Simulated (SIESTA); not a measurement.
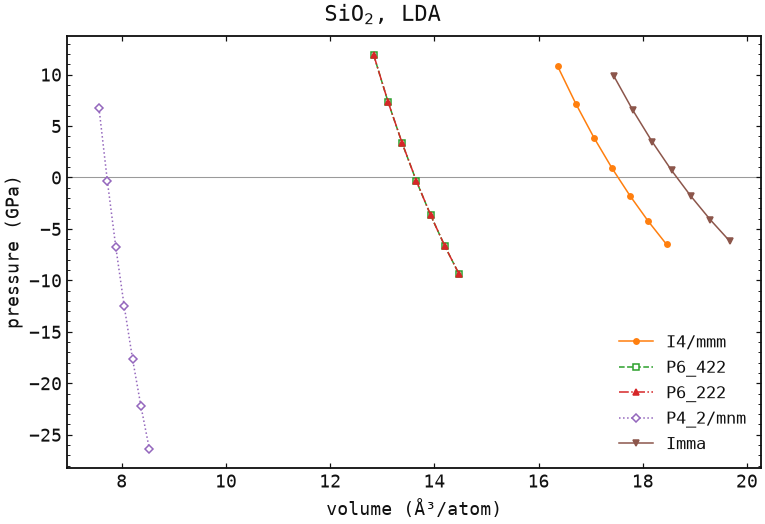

Figure. Pressure against volume, with one curve for each structure, for SiO₂.

Settings that differ: I4/mmm: k mesh 4×4×4; P6_422: k mesh 4×4×4; P6_222: k mesh 4×4×4; P4_2/mnm: k mesh 4×4×8; Imma: k mesh 4×4×4.

The fitted equilibrium volumes, smallest first, are P4_2/mnm 7.714, P6_422 13.626, P6_222 13.627, I4/mmm 17.520, Imma 18.649 Å³/atom. The fitted bulk moduli, smallest first, are Imma 129.3, I4/mmm 138.6, P6_222 176.0, P6_422 176.0, P4_2/mnm 324.7 GPa. For I4/mmm, the pressure falls from 10.79 GPa at volume 16.37 Å³/atom to −6.51 GPa at 18.46 Å³/atom, and changes sign near 17.52 Å³/atom. For P6_422, the pressure falls from 11.87 GPa at volume 12.84 Å³/atom to −9.41 GPa at 14.47 Å³/atom, and changes sign near 13.63 Å³/atom. For P6_222, the pressure falls from 11.87 GPa at volume 12.84 Å³/atom to −9.41 GPa at 14.48 Å³/atom, and changes sign near 13.63 Å³/atom.

Method: DFT in numerical atomic orbitals with pseudopotentials, no spin polarisation; energies at scaled volumes of the given cell, shape and fractions fixed, counted from the fit's minimum, third-order Birch-Murnaghan fit (SIESTA 5.4.2). Level: LDA.

- occupations: Fermi–Dirac
- smearing width: 0.05 eV
- potentials: PseudoDojo 0.4 standard, converted to PSML, two zetas on semicore shells

Limits of the calculation: mulliken charges mean little with such far-reaching orbitals; the atomic fractions, and in a volume scan the shape, are frozen while scaling, which makes layered, chain and framework solids too stiff.

Time and hardware: 5 timed runs behind this (LDA equation of state; inputs of 6 to 12 atoms) needed 8.9 to 35 min of wall time each (median 17 min), on one thread of various Arm Neoverse and Intel Xeon processors. The hosts were shared with other jobs.
